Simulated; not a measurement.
## Energy of CdAu along an even scaling of the cell

System: CdAu (Pm-3m, 2 atoms in the cell).
Method: Kohn-Sham DFT of a periodic cell, PBE, built-in PAW, no spin polarisation.

The 6 runs differ only in the geometry, by an even scaling of the cell at fixed fractional positions. The structure derives from an entry of the Crystallography Open Database.

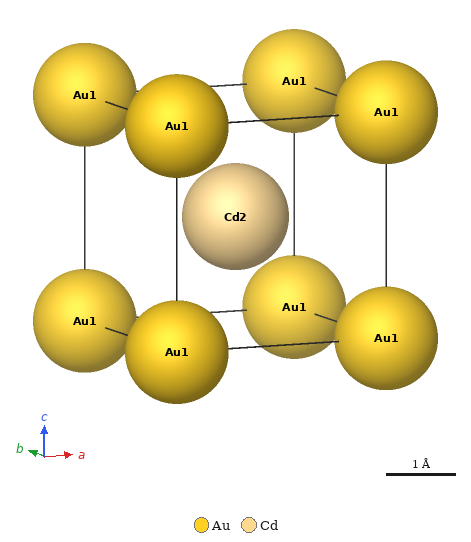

Figure 1. The structure of run 4 (spheres-only view of the cell of the calculation, seen slightly off an axis; atoms are numbered from 1 in the order of the input).

## Input of run 4
```yaml
crystal:
  lattice:
    - [3.3419873957, 0.0, 0.0]
    - [0.0, 3.3419873957, 0.0]
    - [0.0, 0.0, 3.3419873957]
  atoms:
    - { symbol: Au, position: [0.0, 0.0, 0.0] }
    - { symbol: Cd, position: [0.5, 0.5, 0.5] }
hamiltonian:
  xc: pbe
  pseudopotentials: { kind: paw }
kpoints:
  mp_grid: { grid: [8, 8, 8] }
scf:
  occupations: { method: fermi_dirac, width: 0.05 }
output:
  forces: true
  stress: true
  eigenvalues: true
```

Command:
```bash
dft run input.yaml --threads 2 --pin off --max-ram 5120MiB --backend cpu --events-out ev --progress --plain --runs-dir out
```

Lattice vectors (Å) and fractional positions of run 4:
```
   3.341987    0.000000    0.000000
   0.000000    3.341987    0.000000
   0.000000    0.000000    3.341987
Au  0.000000  0.000000  0.000000
Cd  0.500000  0.500000  0.500000
```

Run 5 differs from it as follows:
```diff
-    - [3.3419873957, 0.0, 0.0]
-    - [0.0, 3.3419873957, 0.0]
-    - [0.0, 0.0, 3.3419873957]
+    - [3.3636892207, 0.0, 0.0]
+    - [0.0, 3.3636892207, 0.0]
+    - [0.0, 0.0, 3.3636892207]
```

## Results, with one run withheld

```tsv
run	volume per atom (Å³)	free energy per atom, from the lowest run given (meV)	pressure (GPa)
1	17.199	98.68	16.15
2	17.931	40.82	9.47
3	18.297	22.40	6.71
4	18.663	9.91	4.28
5	19.029	?	?
6	19.395	0.00	0.23
```

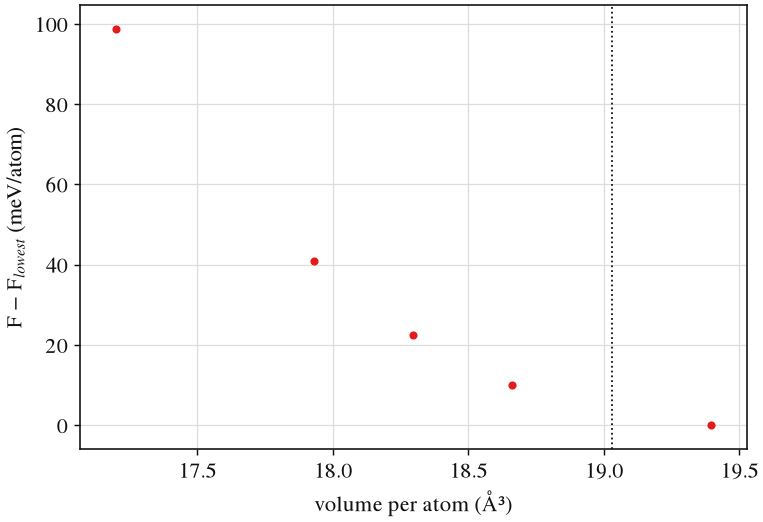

Figure 2. Free energy per atom of the runs given; the dotted line marks run 5.

Fit the runs given and predict run 5.

A cubic polynomial in V^(−2/3) (the Birch–Murnaghan form), fitted to the 5 runs given, misses them by under 0.01 meV per atom. With x = V^(−2/3) − 0.14415 Å⁻², it reads F = 23.478 + 8178.5 x + 7.3434e+05 x² + 3.9855e+06 x³ (meV per atom). At run 5 it gives 2.65 meV per atom, and the run itself gives 2.64. The slope of the fit gives a pressure −dF/dV of 2.13 GPa there, and the run prints 2.13 GPa. The fit has no minimum inside this range.

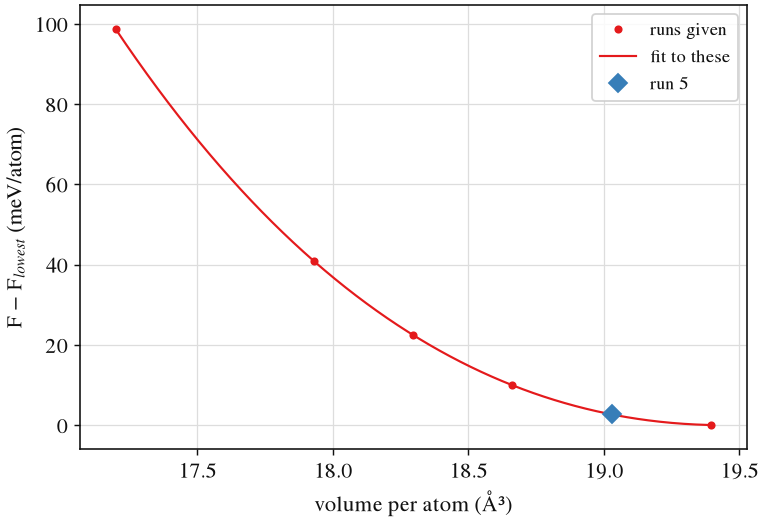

Figure 3. The fit and the withheld run.

## Output, shortened to warnings, some set-up lines, iterations and results (run 5)
```
Basis set: ecut = 420 eV, 739 PW (Γ), exchange–correlation on 48×48×48 points (8 copies of the dense FFT grid, shifted against one another)
Symmetry: 48 space group operations
k-points: 35 of 512
Initial density: superposition of atomic densities (neutral atoms: chi_scale 0, normalization atom), corrected by the library's trained network
[...]
SCF iter   1: F=—  HF=-21404.138744 eV  |F-HF|=—  |Δ(HF+E_count)|=         —  Δρ=2.23e-3  dr2=1.83e-3  ethr=1.77e-3  ⟨swp⟩=6.2  Hψ=3419  notcnv=0
SCF iter   2: F=—  HF=-21404.139137 eV  |F-HF|=—  |Δ(HF+E_count)|=   3.93e-4  Δρ=1.00e-3  dr2=2.94e-4  ethr=4.70e-6  ⟨swp⟩=2.2  Hψ=1443  notcnv=0
SCF iter   3: F=—  HF=-21404.139143 eV  |F-HF|=—  |Δ(HF+E_count)|=   6.45e-6  Δρ=3.92e-4  dr2=4.26e-5  ethr=7.55e-7  ⟨swp⟩=2.3  Hψ=1202  notcnv=0
SCF iter   4: F=—  HF=-21404.139194 eV  |F-HF|=—  |Δ(HF+E_count)|=   5.06e-5  Δρ=5.90e-5  dr2=1.33e-6  ethr=1.09e-7  ⟨swp⟩=2.1  Hψ=1491  notcnv=0
SCF iter   5: F=—  HF=-21404.139194 eV  |F-HF|=—  |Δ(HF+E_count)|=   8.71e-8  Δρ=2.52e-5  dr2=1.21e-7  ethr=3.40e-9  ⟨swp⟩=2.1  Hψ=1390  notcnv=0
SCF iter   6: F=-21404.139194 eV  HF=-21404.139194 eV  |F-HF|=1.01e-9  |Δ(HF+E_count)|=   3.28e-8  Δρ=3.88e-6  dr2=3.71e-9  ethr=2.56e-10  ⟨swp⟩=5.1  Hψ=2758  notcnv=0
SCF 1 converged in 6 iterations: F = -21404.139194 eV  dr2 = 3.71e-9
SCF converged after 6 iterations
Free energy (F): -21404.139194 eV
Harris-Foulkes:  -21404.139194 eV  (|F-HF|=1.01e-9)
Internal energy: -21404.136902 eV  (E = F + TS)
E sigma→0 (E₀):  -21404.138048 eV
Entropy (-TS):   -0.002292 eV (-1.146 meV/atom)
Fermi energy:    17.554810 eV
--- Per-component energies (eV) ---
  E_band       = -601.673488
  E_kinetic    = 1109.838389
  E_local      = -4579.519722  (includes V_loc(G=0)·N_el)
  E_nonlocal   = 106.206482
  E_hartree    = 2080.051543
  E_xc         = -405.484368
  E_vxc        = -497.872319  (∫ρ·V_xc dr)
  E_paw        = -13789.052032  (= ΣΔE_a)
  E_vpaw       = -900.430403  (= ΣTr[D̂ρ^β])
  E_aug_tail   = 0.001445  (compensation charges beyond the density's cutoff)
  E_ewald      = -5926.178638
  E_smearing   = -0.002292  (= −TS)
  E_closure    = 0.000000  (closes the sum)
  Σ components = -21404.139194   (vs F -21404.139194, Δ=0.00e0)
--- Forces (eV/Å), atoms counted from 1 ---
  atom   1  Au    -0.00000000     0.00000000     0.00000000
  atom   2  Cd     0.00000000    -0.00000000     0.00000000
  max |Σ_I F_I| component: 9.15e-29 eV/Å
--- Stress (GPa, compression-positive) ---
        2.125593       0.000000       0.000000
        0.000000       2.125593       0.000000
        0.000000       0.000000       2.125593
  P = ⅓ Tr σ = 2.1256 GPa (21.256 kbar)
```

Notes: Spin–orbit coupling is left out, which matters for Au.

Time and hardware: 6 timed runs behind this (PBE single point; inputs of 2 atoms) took 0.93 to 0.97 s of wall time each (median 0.95 s), on 2 threads of Arm Neoverse V1. The hosts were shared, and the program was a development build.
